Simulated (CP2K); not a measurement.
# AlPt3 (Pm-3m) in CP2K: equation of state

Aim: energy against volume of AlPt3 in PBE, for its equilibrium volume and stiffness.

Everything below comes from runs of CP2K 2026.2. Logs are shortened: lines on timing, memory, paths and dates and some standing lists are left out, and cuts for length are marked.

### Step 1. The structure

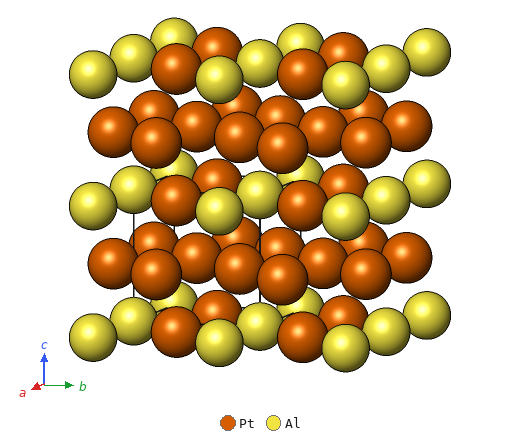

The structure, seen slightly off an axis (platinum orange, aluminium yellow).

The cell comes from a database or a generator and needn't be the stable form of this composition.

### Step 2. Single point, PBE, 14.72 Å³/atom

Input file alpt3_eos.inp:

```
&GLOBAL
  PROJECT alpt3_eos
  RUN_TYPE ENERGY_FORCE
  PRINT_LEVEL LOW
&END GLOBAL
&FORCE_EVAL
  METHOD QS
  STRESS_TENSOR ANALYTICAL
  &DFT
    BASIS_SET_FILE_NAME BASIS_MOLOPT_UZH
    POTENTIAL_FILE_NAME POTENTIAL_UZH
    &MGRID
      CUTOFF 450
      REL_CUTOFF 60
      NGRIDS 4
    &END MGRID
    &QS
      METHOD GPW
      EPS_DEFAULT 1.0E-10
    &END QS
    &KPOINTS
      SCHEME MONKHORST-PACK 7 7 7
      GAMMA_CENTERED T
      SYMMETRY T
      SYMMETRY_BACKEND SPGLIB
    &END KPOINTS
    &SCF
      SCF_GUESS ATOMIC
      EPS_SCF 1.0E-6
      MAX_SCF 100
      ADDED_MOS 23
      CHOLESKY OFF
      EPS_EIGVAL 1.0E-7
      &DIAGONALIZATION ON
        ALGORITHM STANDARD
      &END DIAGONALIZATION
      &MIXING ON
        METHOD BROYDEN_MIXING
        ALPHA 0.4
        BETA 1.5
        NBUFFER 8
      &END MIXING
      &SMEAR ON
        METHOD FERMI_DIRAC
        ELECTRONIC_TEMPERATURE 580.23
      &END SMEAR
    &END SCF
    &XC
      &XC_FUNCTIONAL PBE
      &END XC_FUNCTIONAL
    &END XC
    &PRINT
      &KPOINTS ON
      &END KPOINTS
      &MULLIKEN ON
      &END MULLIKEN
      &MO ON
        ENERGIES T
        OCCUPATION_NUMBERS T
        &EACH
          QS_SCF 0
        &END EACH
        ADD_LAST NUMERIC
      &END MO
    &END PRINT
  &END DFT
  &SUBSYS
    &CELL
      A 3.8899317400 0.0000000000 0.0000000000
      B 0.0000000000 3.8899317400 0.0000000000
      C 0.0000000000 0.0000000000 3.8899317400
      PERIODIC XYZ
    &END CELL
    &COORD
      Pt  1.9449658700 0.0000000000 1.9449658700
      Pt  1.9449658700 1.9449658700 0.0000000000
      Pt  0.0000000000 1.9449658700 1.9449658700
      Al  0.0000000000 0.0000000000 0.0000000000
    &END COORD
    &KIND Pt
      BASIS_SET TZVP-MOLOPT-PBE-GTH-q18
      POTENTIAL GTH-PBE-q18
    &END KIND
    &KIND Al
      BASIS_SET TZVP-MOLOPT-PBE-GTH-q3
      POTENTIAL GTH-PBE-q3
    &END KIND
    &PRINT
      &ATOMIC_COORDINATES ON
      &END ATOMIC_COORDINATES
      &CELL ON
      &END CELL
      &SYMMETRY ON
      &END SYMMETRY
    &END PRINT
  &END SUBSYS
  &PRINT
    &FORCES ON
    &END FORCES
    &STRESS_TENSOR ON
    &END STRESS_TENSOR
  &END PRINT
&END FORCE_EVAL
```

Potentials or basis: POTENTIAL_UZH Pt GTH-PBE-q18, Al GTH-PBE-q3; TZVP-MOLOPT-PBE-GTH basis.

Started as:

```bash
> OMP_NUM_THREADS=1 mpirun -n 2 cp2k.psmp -i alpt3_eos.inp -o alpt3_eos.out
```

alpt3_eos.out:

```text

 CP2K| version string:                                       CP2K version 2026.2
 CP2K| Input file name                                             alpt3_eos.inp

 GLOBAL| Force Environment number                                              1
 GLOBAL| Basis set file name                                    BASIS_MOLOPT_UZH
 GLOBAL| Potential file name                                       POTENTIAL_UZH
 GLOBAL| MM Potential file name                                     MM_POTENTIAL
 GLOBAL| Coordinate file name                                      __STD_INPUT__
 GLOBAL| Method name                                                        CP2K
 GLOBAL| Project name                                                  alpt3_eos
 GLOBAL| Run type                                                   ENERGY_FORCE
 GLOBAL| FFT library                                                       FFTW3
 GLOBAL| Diagonalization library                                       ScaLAPACK
 GLOBAL| Cholesky decomposition library                                ScaLAPACK
 GLOBAL| DGEMM library                                                      BLAS
 GLOBAL| Direct generalized diagonalization requested                          F
 GLOBAL| Matrix multiplication library                                 ScaLAPACK
 GLOBAL| Global print level                                                  LOW
 GLOBAL| Total number of message passing processes                             2
 GLOBAL| Number of threads for this process                                    1
 GLOBAL| CPU model name                          AMD EPYC 9R45 96-Core Processor

 CELL| Volume [angstrom^3]:                                            58.860770
 CELL| Vector a [angstrom]:       3.890     0.000     0.000   |a| =     3.889932
 CELL| Vector b [angstrom]:       0.000     3.890     0.000   |b| =     3.889932
 CELL| Vector c [angstrom]:       0.000     0.000     3.890   |c| =     3.889932
 CELL| Angle (b,c), alpha [degree]:                                    90.000000
 CELL| Angle (a,c), beta  [degree]:                                    90.000000
 CELL| Angle (a,b), gamma [degree]:                                    90.000000
 CELL| Numerically orthorhombic:                                             YES
 CELL| Periodicity                                                           XYZ

 CELL_REF| Volume [angstrom^3]:                                        58.860770
 CELL_REF| Vector a [angstrom     3.890     0.000     0.000   |a| =     3.889932
 CELL_REF| Vector b [angstrom     0.000     3.890     0.000   |b| =     3.889932
 CELL_REF| Vector c [angstrom     0.000     0.000     3.890   |c| =     3.889932
 CELL_REF| Angle (b,c), alpha [degree]:                                90.000000
 CELL_REF| Angle (a,c), beta  [degree]:                                90.000000
 CELL_REF| Angle (a,b), gamma [degree]:                                90.000000
 CELL_REF| Numerically orthorhombic:                                         YES
 CELL_REF| Periodicity                                                       XYZ

[... 9 lines left out ...]

  Total number of            - Atomic kinds:                                   2
                             - Atoms:                                          4
                             - Shell sets:                                     4
                             - Shells:                                        40
                             - Primitive Cartesian functions:                 22
                             - Cartesian basis functions:                    141
                             - Spherical basis functions:                    122

  Maximum angular momentum of- Orbital basis functions:                        3
                             - Local part of the GTH pseudopotential:          2
                             - Non-local part of the GTH pseudopotential:      5

 MODULE QUICKSTEP: ATOMIC COORDINATES IN ANGSTROM

[... 35 lines left out ...]
     7 Broy./Diag. 0.40E+00    1.7     0.00318155      -362.8086247187 -7.68E-02
     8 Broy./Diag. 0.40E+00    1.6     0.00136032      -362.7932078594  1.54E-02
     9 Broy./Diag. 0.40E+00    1.6     0.00006624      -362.7977779374 -4.57E-03
    10 Broy./Diag. 0.40E+00    1.6     0.00007769      -362.7965136977  1.26E-03
    11 Broy./Diag. 0.40E+00    1.6     0.00001210      -362.7967933210 -2.80E-04
    12 Broy./Diag. 0.40E+00    1.6     0.00001013      -362.7967365602  5.68E-05
    13 Broy./Diag. 0.40E+00    1.6     0.00000063      -362.7967327399  3.82E-06

  *** SCF run converged in    13 steps ***

  Electronic density on regular grids:        -57.0000000044       -0.0000000044
  Core density on regular grids:               56.9999999959       -0.0000000041
  Total charge density on r-space grids:       -0.0000000085
  Total charge density g-space grids:          -0.0000000085

  Overlap energy of the core charge distribution:               0.00000000015256
  Self energy of the core charge distribution:               -553.77276266362026
  Core Hamiltonian energy:                                    123.09872269862616
  Hartree energy:                                             103.97219134784395
  Exchange-correlation energy:                                -36.09404519833712
  Electronic entropic energy:                                  -0.00083892400560
  Fermi energy:                                                 0.52782272558141

  Total energy:                                              -362.79673273988493
  Total energy (extrapolated to T->0):                       -362.79631327788212

 MO| EIGENVALUES AND OCCUPATION NUMBERS FOR K POINT 1
 MO|
 MO|  Index      Eigenvalue [a.u.]        Eigenvalue [eV]             Occupation
 MO|      1              -3.085160             -83.951468               2.000000
 MO|      2              -3.085096             -83.949722               2.000000
 MO|      3              -3.085096             -83.949721               2.000000
 MO|      4              -1.431374             -38.949677               2.000000
 MO|      5              -1.424857             -38.772324               2.000000
 MO|      6              -1.424804             -38.770876               2.000000
[... 566 lines left out ...]
 MO|     51               1.495503              40.694712               0.000000
 MO|     52               1.537232              41.830210               0.000000
 MO| Sum:                                                              56.000007
 MO| E(Fermi):            0.527823 a.u.         14.362787 eV

 !-----------------------------------------------------------------------------!
                     Mulliken Population Analysis

 #  Atom  Element  Kind  Atomic population                           Net charge
       1     Pt       1         18.093073                             -0.093073
       2     Pt       1         18.093076                             -0.093076
       3     Pt       1         18.093074                             -0.093074
       4     Al       2          2.720778                              0.279222
 # Total charge                             57.000000                  0.000000

 !-----------------------------------------------------------------------------!

 ENERGY| Total FORCE_EVAL ( QS ) energy [hartree]           -362.796733736961755

 FORCES| Atomic forces [hartree/bohr]
 FORCES|   Atom     x               y               z               |f|
 FORCES|      1 -2.59486771E-08 -2.59360364E-08 -2.59497971E-08   4.49377769E-08
 FORCES|      2 -2.59504727E-08 -2.59493223E-08 -2.59345975E-08   4.49377092E-08
 FORCES|      3 -2.59356014E-08 -2.59494851E-08 -2.59495894E-08   4.49378725E-08
 FORCES|      4  4.94442987E-12  5.03363252E-12  4.72687136E-12   8.49282968E-12
 FORCES| Sum    -7.78298068E-08 -7.78298102E-08 -7.78292571E-08
 FORCES| Total atomic force                                       1.34804864E-07

 STRESS| Analytical stress tensor [bar]
 STRESS|                        x                   y                   z
 STRESS|      x        4.96966338968E+04  -2.21564665596E-02  -2.21613886532E-02
 STRESS|      y       -2.21564665596E-02   4.96966382700E+04  -2.21646991215E-02
 STRESS|      z       -2.21613886532E-02  -2.21646991215E-02   4.96965487396E+04
 STRESS| 1/3 Trace                                             4.96966069688E+04
 STRESS| Determinant                                           1.22738331439E+14

 STRESS| Eigenvectors and eigenvalues of the analytical stress tensor [bar]
 STRESS|                        1                   2                   3
 STRESS| Eigenvalues   4.96965361089E+04   4.96966264228E+04   4.96966583747E+04
 STRESS|      x           0.269009489627      0.699407808536     -0.662165094104
 STRESS|      y           0.259571203430      0.609422157290      0.749151135989
 STRESS|      z           0.927500234415     -0.373407755091     -0.017605783050
```

Wall time 28 s (2 MPI ranks of AMD EPYC 9R45 (Zen 5), shared host).

What came out:

- Free energy: -9872.2012 eV
- Pressure: 5.0 GPa
- Band gap on the k mesh: none (metal or under the smearing width)
- Mulliken charges: Pt -0.09; Al +0.28 e

Caveat: Mulliken charges move with the basis; the basis of atomic orbitals isn't converged, which shifts pressures, moduli and gaps.

### Step 3. Single point, PBE, 14.42 Å³/atom (volume scaled by 0.98)

Changes to alpt3_eos.inp since step 2:

```diff
@@ -11,2 +11,3 @@
     POTENTIAL_FILE_NAME POTENTIAL_UZH
+    WFN_RESTART_FILE_NAME previous-RESTART.kp
     &MGRID
@@ -27,3 +28,3 @@
     &SCF
-      SCF_GUESS ATOMIC
+      SCF_GUESS RESTART
       EPS_SCF 1.0E-6
@@ -68,5 +69,5 @@
     &CELL
-      A 3.8899317400 0.0000000000 0.0000000000
-      B 0.0000000000 3.8899317400 0.0000000000
-      C 0.0000000000 0.0000000000 3.8899317400
+      A 3.8638240289 0.0000000000 0.0000000000
+      B 0.0000000000 3.8638240289 0.0000000000
+      C 0.0000000000 0.0000000000 3.8638240289
       PERIODIC XYZ
@@ -74,5 +75,5 @@
     &COORD
-      Pt  1.9449658700 0.0000000000 1.9449658700
-      Pt  1.9449658700 1.9449658700 0.0000000000
-      Pt  0.0000000000 1.9449658700 1.9449658700
+      Pt  1.9319120144 0.0000000000 1.9319120144
+      Pt  1.9319120144 1.9319120144 0.0000000000
+      Pt  0.0000000000 1.9319120144 1.9319120144
       Al  0.0000000000 0.0000000000 0.0000000000
```

Potentials or basis: POTENTIAL_UZH Pt GTH-PBE-q18, Al GTH-PBE-q3; TZVP-MOLOPT-PBE-GTH basis.

Started as:

```bash
> OMP_NUM_THREADS=1 mpirun -n 2 cp2k.psmp -i alpt3_eos.inp -o alpt3_eos.out
```

Wall time 35 s (2 MPI ranks of AMD EPYC 9R45 (Zen 5), shared host).

The run converged. Its results:

- Free energy: -9872.1454 eV
- Pressure: 10.3 GPa
- Band gap on the k mesh: none (metal or under the smearing width)
- Mulliken charges: Pt -0.10; Al +0.29 e

Caveat: Mulliken charges move with the basis; the basis of atomic orbitals isn't converged, which shifts pressures, moduli and gaps.

### Step 4. Single point, PBE, 15.01 Å³/atom (volume scaled by 1.02)

Changes to alpt3_eos.inp since step 3:

```diff
@@ -69,5 +69,5 @@
     &CELL
-      A 3.8638240289 0.0000000000 0.0000000000
-      B 0.0000000000 3.8638240289 0.0000000000
-      C 0.0000000000 0.0000000000 3.8638240289
+      A 3.9156936281 0.0000000000 0.0000000000
+      B 0.0000000000 3.9156936281 0.0000000000
+      C 0.0000000000 0.0000000000 3.9156936281
       PERIODIC XYZ
@@ -75,5 +75,5 @@
     &COORD
-      Pt  1.9319120144 0.0000000000 1.9319120144
-      Pt  1.9319120144 1.9319120144 0.0000000000
-      Pt  0.0000000000 1.9319120144 1.9319120144
+      Pt  1.9578468141 0.0000000000 1.9578468141
+      Pt  1.9578468141 1.9578468141 0.0000000000
+      Pt  0.0000000000 1.9578468141 1.9578468141
       Al  0.0000000000 0.0000000000 0.0000000000
```

Started as:

```bash
> OMP_NUM_THREADS=1 mpirun -n 2 cp2k.psmp -i alpt3_eos.inp -o alpt3_eos.out
```

Wall time 22 s (2 MPI ranks of AMD EPYC 9R45 (Zen 5), shared host).

The run converged. Its results:

```
Free energy            : -9872.2199 eV
Pressure               : 0.2 GPa
Band gap on the k mesh : none (metal or under the smearing width)
Mulliken charges       : Pt -0.09; Al +0.27 e
```

Caveat: Mulliken charges move with the basis; the basis of atomic orbitals isn't converged, which shifts pressures, moduli and gaps.

### Step 5. Single point, PBE, 14.13 Å³/atom (volume scaled by 0.96)

Changes to alpt3_eos.inp since step 4:

```diff
@@ -69,5 +69,5 @@
     &CELL
-      A 3.9156936281 0.0000000000 0.0000000000
-      B 0.0000000000 3.9156936281 0.0000000000
-      C 0.0000000000 0.0000000000 3.9156936281
+      A 3.8373586502 0.0000000000 0.0000000000
+      B 0.0000000000 3.8373586502 0.0000000000
+      C 0.0000000000 0.0000000000 3.8373586502
       PERIODIC XYZ
@@ -75,5 +75,5 @@
     &COORD
-      Pt  1.9578468141 0.0000000000 1.9578468141
-      Pt  1.9578468141 1.9578468141 0.0000000000
-      Pt  0.0000000000 1.9578468141 1.9578468141
+      Pt  1.9186793251 0.0000000000 1.9186793251
+      Pt  1.9186793251 1.9186793251 0.0000000000
+      Pt  0.0000000000 1.9186793251 1.9186793251
       Al  0.0000000000 0.0000000000 0.0000000000
```

Started as:

```bash
> OMP_NUM_THREADS=1 mpirun -n 2 cp2k.psmp -i alpt3_eos.inp -o alpt3_eos.out
```

It took 24 s on 2 MPI ranks of AMD EPYC 9R45 (Zen 5), shared host.

It converged, with:

* Free energy: -9872.0477 eV
* Pressure: 16.4 GPa
* Band gap on the k mesh: none (metal or under the smearing width)
* Mulliken charges: Pt -0.10; Al +0.30 e

Caveat: Mulliken charges move with the basis; the basis of atomic orbitals isn't converged, which shifts pressures, moduli and gaps.

### Step 6. Single point, PBE, 15.30 Å³/atom (volume scaled by 1.04)

Changes to alpt3_eos.inp since step 5:

```diff
@@ -69,5 +69,5 @@
     &CELL
-      A 3.8373586502 0.0000000000 0.0000000000
-      B 0.0000000000 3.8373586502 0.0000000000
-      C 0.0000000000 0.0000000000 3.8373586502
+      A 3.9411209226 0.0000000000 0.0000000000
+      B 0.0000000000 3.9411209226 0.0000000000
+      C 0.0000000000 0.0000000000 3.9411209226
       PERIODIC XYZ
@@ -75,5 +75,5 @@
     &COORD
-      Pt  1.9186793251 0.0000000000 1.9186793251
-      Pt  1.9186793251 1.9186793251 0.0000000000
-      Pt  0.0000000000 1.9186793251 1.9186793251
+      Pt  1.9705604613 0.0000000000 1.9705604613
+      Pt  1.9705604613 1.9705604613 0.0000000000
+      Pt  0.0000000000 1.9705604613 1.9705604613
       Al  0.0000000000 0.0000000000 0.0000000000
```

Potentials or basis: POTENTIAL_UZH Pt GTH-PBE-q18, Al GTH-PBE-q3; TZVP-MOLOPT-PBE-GTH basis.

Started as:

```bash
> OMP_NUM_THREADS=1 mpirun -n 2 cp2k.psmp -i alpt3_eos.inp -o alpt3_eos.out
```

Run time: 33 s. Hardware: 2 MPI ranks of AMD EPYC 9R45 (Zen 5), shared host.

The run converged. Its results:

```
Free energy            : -9872.2056 eV
Pressure               : -4.0 GPa
Band gap on the k mesh : none (metal or under the smearing width)
Mulliken charges       : Pt -0.09; Al +0.26 e
```

Caveat: Mulliken charges move with the basis; the basis of atomic orbitals isn't converged, which shifts pressures, moduli and gaps.

### Step 7. Single point, PBE, 13.83 Å³/atom (volume scaled by 0.94)

Changes to alpt3_eos.inp since step 6:

```diff
@@ -69,5 +69,5 @@
     &CELL
-      A 3.9411209226 0.0000000000 0.0000000000
-      B 0.0000000000 3.9411209226 0.0000000000
-      C 0.0000000000 0.0000000000 3.9411209226
+      A 3.8105230964 0.0000000000 0.0000000000
+      B 0.0000000000 3.8105230964 0.0000000000
+      C 0.0000000000 0.0000000000 3.8105230964
       PERIODIC XYZ
@@ -75,5 +75,5 @@
     &COORD
-      Pt  1.9705604613 0.0000000000 1.9705604613
-      Pt  1.9705604613 1.9705604613 0.0000000000
-      Pt  0.0000000000 1.9705604613 1.9705604613
+      Pt  1.9052615482 0.0000000000 1.9052615482
+      Pt  1.9052615482 1.9052615482 0.0000000000
+      Pt  0.0000000000 1.9052615482 1.9052615482
       Al  0.0000000000 0.0000000000 0.0000000000
```

Started as:

```bash
> OMP_NUM_THREADS=1 mpirun -n 2 cp2k.psmp -i alpt3_eos.inp -o alpt3_eos.out
```

It took 37 s on 2 MPI ranks of AMD EPYC 9R45 (Zen 5), shared host.

Results (log left out):

```
Free energy            : -9871.9028 eV
Pressure               : 23.2 GPa
Band gap on the k mesh : none (metal or under the smearing width)
Mulliken charges       : Pt -0.11; Al +0.32 e
```

Caveat: Mulliken charges move with the basis; the basis of atomic orbitals isn't converged, which shifts pressures, moduli and gaps.

### Step 8. Single point, PBE, 15.60 Å³/atom (volume scaled by 1.06)

Changes to alpt3_eos.inp since step 7:

```diff
@@ -69,5 +69,5 @@
     &CELL
-      A 3.8105230964 0.0000000000 0.0000000000
-      B 0.0000000000 3.8105230964 0.0000000000
-      C 0.0000000000 0.0000000000 3.8105230964
+      A 3.9662242805 0.0000000000 0.0000000000
+      B 0.0000000000 3.9662242805 0.0000000000
+      C 0.0000000000 0.0000000000 3.9662242805
       PERIODIC XYZ
@@ -75,5 +75,5 @@
     &COORD
-      Pt  1.9052615482 0.0000000000 1.9052615482
-      Pt  1.9052615482 1.9052615482 0.0000000000
-      Pt  0.0000000000 1.9052615482 1.9052615482
+      Pt  1.9831121403 0.0000000000 1.9831121403
+      Pt  1.9831121403 1.9831121403 0.0000000000
+      Pt  0.0000000000 1.9831121403 1.9831121403
       Al  0.0000000000 0.0000000000 0.0000000000
```

Started as:

```bash
> OMP_NUM_THREADS=1 mpirun -n 2 cp2k.psmp -i alpt3_eos.inp -o alpt3_eos.out
```

It took 21 s on 2 MPI ranks of AMD EPYC 9R45 (Zen 5), shared host.

It converged, with:

| Quantity | Value |
| --- | --- |
| Free energy | -9872.1621 eV |
| Pressure | -7.7 GPa |
| Band gap on the k mesh | none (metal or under the smearing width) |
| Mulliken charges | Pt -0.09; Al +0.26 e |

Caveat: Mulliken charges move with the basis; the basis of atomic orbitals isn't converged, which shifts pressures, moduli and gaps.

### Step 9. Equation of state, PBE

Potentials or basis: POTENTIAL_UZH Pt GTH-PBE-q18, Al GTH-PBE-q3; TZVP-MOLOPT-PBE-GTH basis.

This step only gathers the single runs of the series.

What came out:

```yaml
Equilibrium_volume: 15.02 Å³/atom
Bulk_modulus: 227 GPa
Pressure_derivative_of_the_bulk_modulus: 5.1
```

Energy against volume, from the lowest point:
```tsv
volume (Å³/atom)	energy (meV/atom)
13.832	79.26
14.127	43.05
14.421	18.62
14.715	4.67
15.009	0.00
15.304	3.57
15.598	14.44
```

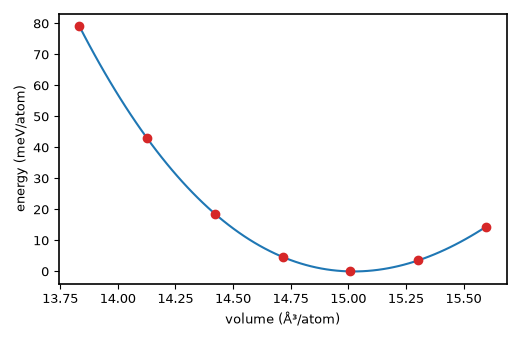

The points and the Birch-Murnaghan fit.

Caveat: the basis of atomic orbitals isn't converged, which shifts pressures, moduli and gaps. PBE usually gives volumes a little too large and moduli too small.
